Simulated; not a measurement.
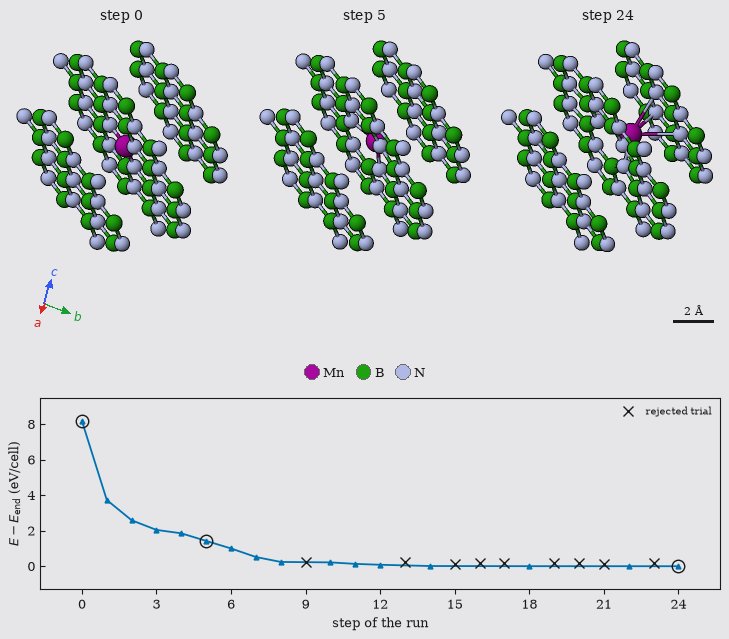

Frames of a relaxation of a defect cell of composition MnB$_{23}$N$_{24}$, marked on the history of the run. Style: ball-and-stick. Shown: the atoms within 5.8 Å of the atom that moves most (axes of the cell of the calculation (origin shifted)), from a free direction.

Case: Mn on a B site (a), charge +0, atoms relaxed at the host's cell.

Level of theory: DFT PBE+D3(BJ), scalar-relativistic, plane waves, PAW. Settings: plane-wave cutoff 420 eV; k-point mesh 2 × 2 × 2; occupations gaussian; smearing width 0.01 eV; mesh shifted by (0.5, 0.5, 0.5); collinear spin; atoms relaxed in a fixed cell; force threshold 0.025 eV/Å; at most 45 steps.

Q: What happens along the run?

A: The run was cut off at its time limit before the relaxation converged, so the last structure is only a point on the way. Over 15 accepted moves (24 points after the start) the energy falls by 8.180 eV per cell of the calculation. Largest force component: 18 eV/Å at the start, 0.49 eV/Å at the end. The line search rejected the trial steps at points 9, 13, 15, 16, 17, 19, 20, 21 and more of the run, counted from 0. The largest move is that of the Mn atom, 1.16 Å along [−3 2 2]. By element the largest moves are Mn 1.16 Å, N 0.23 Å, B 0.12 Å. The cell doesn't change. Among the contacts that change: Mn–N 3.601 → 2.525 Å, Mn–N 1.447 → 1.831 Å, B–N 1.447 → 1.422 Å, B–N 1.447 → 1.457 Å. New near contacts form: Mn–N (3.60 → 2.52 Å), Mn–N (3.60 → 2.54 Å). Bond angles that change, for instance: N–Mn–N 120.0° → 94.3°, N–Mn–N 120.0° → 94.6°, B–N–B 120.0° → 124.7°. From step 0 to 5: the Mn atom moves most (0.50 Å), energy −6.755 eV per cell of the calculation. From step 5 to 24: the Mn atom moves most (0.66 Å), energy −1.425 eV per cell of the calculation.

Limits of the set-up: the periodic images lie only 7.9 Å apart, so the values are limited by the cell's size.
